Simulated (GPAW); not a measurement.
This input was run:

```python
import numpy as np
from ase import Atoms
from ase.dft.bandgap import bandgap
from ase.io import write
from ase.units import GPa
from gpaw import GPAW, PW, setup_paths
from gpaw.spinorbit import soc_eigenstates

setup_paths.insert(0, '.')

atoms = Atoms(['Pt', 'S', 'S'],
              cell=[[3.5432, 0.0, 0.0],
                    [-1.7716, 3.0685012107, 0.0],
                    [0.0, 0.0, 5.0388]],
              scaled_positions=[[0.0, 0.0, 0.0],
                                [0.6666666667, 0.3333333333, 0.773],
                                [0.3333333333, 0.6666666667, 0.227]],
              pbc=True)

calc = GPAW(mode=PW(600),
            xc='PBEsol',
            kpts={'size': (9, 9, 5), 'gamma': True},
            occupations={'name': 'fermi-dirac', 'width': 0.05},
            nbands=26,
            convergence={'density': 1e-05, 'energy': 1e-05},
            maxiter=150,
            txt='gpaw.txt')
atoms.calc = calc
energy = atoms.get_potential_energy()
forces = atoms.get_forces()
stress = atoms.get_stress()
calc.write('gs.gpw')
write('result.traj', atoms)
print(f'Energy: {energy:.6f} eV')
print('Forces (eV/A):')
print(forces.round(4))
print('Stress (GPa):', (stress / GPa).round(3))
print('Fermi level:', round(calc.get_fermi_level(), 4), 'eV')
print(f'Gap: {bandgap(calc)[0]:.4f} eV, direct: {bandgap(calc, direct=True)[0]:.4f} eV')

path = atoms.cell.bandpath('GMKGALHA,LM,KH', npoints=60, eps=1e-4)
bs_calc = calc.fixed_density(kpts=path, symmetry='off', nbands=40,
                             convergence={'bands': 'CBM+6.0', 'eigenstates': 1e-6}, txt='bands.txt')
bs = bs_calc.band_structure()
bs.write('bs.json')
print(f'Gap on the path: {bandgap(bs_calc)[0]:.4f} eV')

soc = soc_eigenstates(bs_calc, theta=54.7, phi=45)
np.savetxt('soc_bands.dat', soc.eigenvalues(), fmt='%.4f')
mesh = soc_eigenstates('gs.gpw', theta=54.7, phi=45)
np.savetxt('soc_mesh.dat', mesh.eigenvalues(), fmt='%.4f')
print('Fermi level with spin-orbit coupling:', round(mesh.fermi_level, 4), 'eV')
```

System: CdI2-type PtS₂, space group P-3m1 (No. 164), 3 atoms in the cell.

Level of theory: PBEsol, PAW data sets generated in the run's folder for this functional, spin-orbit coupling, no magnetisation, 9×9×5 k mesh, 600 eV cutoff; code GPAW 26.7.0.

What does the calculation give for the electronic structure? The path is Γ–M–K–Γ–A–L–H–A|L–M|K–H.

The bands leave a gap. The gap along this path is 0.92 eV and indirect, from the valence-band top between K and Γ to the conduction-band bottom at K; the smallest direct gap is 1.48 eV, between H and A. The top valence band spans 2.2 eV and the lowest conduction band 1.8 eV. The direct gaps are 3.34 eV at L, 3.97 eV at H and 2.29 eV at K.

Spin-orbit coupling was added after a scalar SCF, so levels and gaps hold it while energy, forces, pressure and moments don't. This program's spin-orbit splittings come out too wide for heavy elements. LDA, GGA and most meta-GGA functionals understate gaps. The cell is at 6 GPa in this functional.

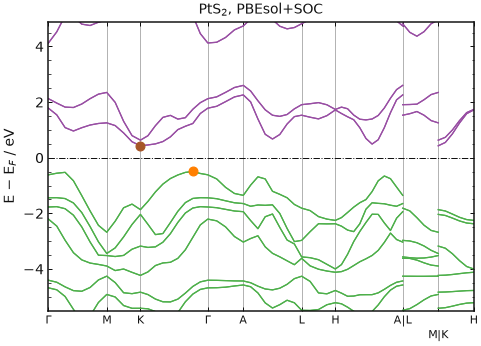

Band structure. Energies are counted from the Fermi level.

Run time: the PBEsol band structure behind this (3 atoms in its input) took 3.6 min on one thread of Intel Xeon at 2.5 GHz (Skylake/Cascade Lake). The host was shared with other jobs, which can slow a run.
